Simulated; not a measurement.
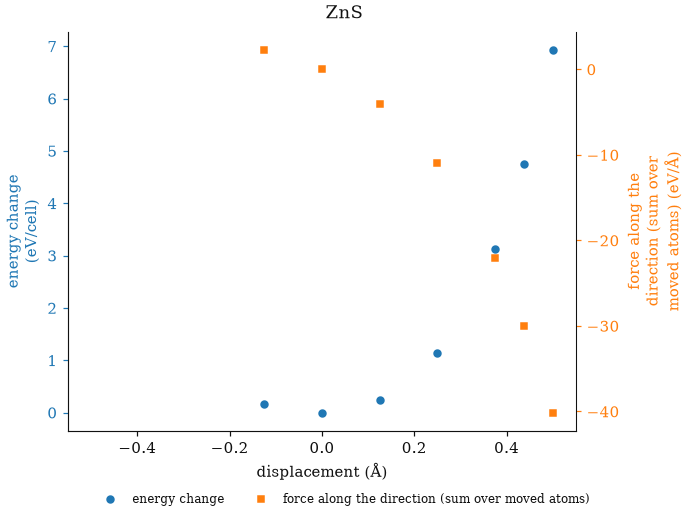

The figure shows the energy change and force along the direction (sum over moved atoms) against displacement for ZnS, space group P6_3mc (No. 186).

The given structure:
```
CELL_PARAMETERS angstrom
3.78468 0.00000 0.00000
-1.89234 3.27763 0.00000
0.00000 0.00000 12.39269
ATOMIC_POSITIONS crystal
Zn 0.00000 0.00000 0.00014
Zn 0.00000 0.00000 0.50014
Zn 0.33333 0.66667 0.25007
Zn 0.66667 0.33333 0.75007
S 0.00000 0.00000 0.18722
S 0.00000 0.00000 0.68722
S 0.33333 0.66667 0.43757
S 0.66667 0.33333 0.93757
```

Calculation: all atoms of one element of a crystal moved along a line, all else fixed, by plane-wave density functional theory with PAW datasets, free energies less that of the undisturbed cell; scalar-relativistic. Level: PBEsol, no spin polarisation.

wave cutoff 420 eV; k mesh 12×12×4; occupations Gaussian; smearing width 0.05 eV; k shift (0, 0, 0) (mesh steps); start relaxed; moved element Zn; direction (0, 0, 1) (Cartesian unit vector).

The points at displacement −0.5000 Å, −0.3750 Å and −0.2500 Å are left out of the plot. What values does the calculation give there?

```tsv
displacement (Å)	energy change (eV/cell)	force along the direction (sum over moved atoms) (eV/Å)
-0.5000	1.36	3.0
-0.3750	0.95	3.5
-0.2500	0.52	3.3
```

Time and hardware: 10 of the runs behind this (PBEsol single point; inputs of 8 atoms) took 37 to 58 s of wall time each (median 45 s), on 2 threads of Intel Xeon at 2.5 GHz (Skylake/Cascade Lake). Launch command: `dft run input.yaml --threads 2 --pin off --max-ram 5120MiB --backend cpu --events-out ev --progress --plain --runs-dir out`. The hosts were shared, so the times are rough. The program was a development build.
